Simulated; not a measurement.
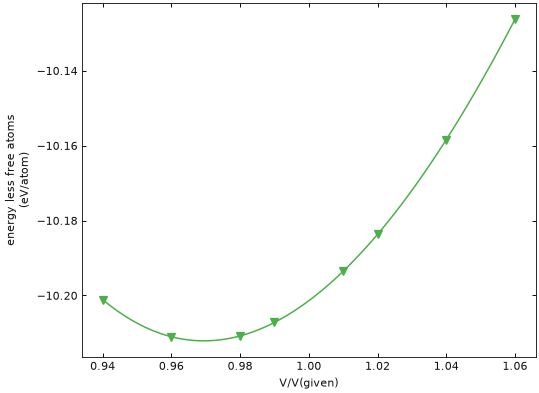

Plotted: energy less free atoms against V/V(given).

Method: periodic Kohn-Sham DFT of a crystal at fixed atoms, scaled to the stated factor times the given cell; pressure positive in compression, energy less spherical unpolarised free atoms. Level: PBEsol.

Q: For which of these solids was it computed?
A. NaCl, Pm-3m (No. 221), 11.7 Å³/atom
B. C, Fmmm (No. 69), 8.7 Å³/atom
C. Ta, Fm-3m (No. 225), 18.8 Å³/atom

A: C, Ta: energy less free atoms from −10.2110 eV/atom to −10.1263 eV/atom, V0 18.21 Å³/atom, B0 200 GPa. The others give: C, energy less free atoms from −9.6501 eV/atom to −9.6147 eV/atom, V0 8.788 Å³/atom, B0 282 GPa; NaCl, energy less free atoms from −2.6197 eV/atom to −2.2001 eV/atom.

For C, limits of the calculation: small gap, it may come from the mesh; shape and atomic fractions are frozen while scaling, which makes layered, chain and framework solids too stiff.

For NaCl, limits of the calculation: the volumes run don't bracket the minimum of the energy, so any equilibrium value is extrapolated.

For Ta, limits of the calculation: no spin-orbit coupling on heavy atoms.

Time and hardware: 20 timed runs behind this needed 5.7 s to 2 min of wall time each (median 16 s), on one thread of Arm Neoverse V1 or Arm Neoverse V2. Launch command: `dft run input.yaml --threads 1 --pin off --max-ram 3072MiB --backend cpu --events-out ev --progress --plain --runs-dir out`. The hosts were shared with other jobs. The program was a development build.
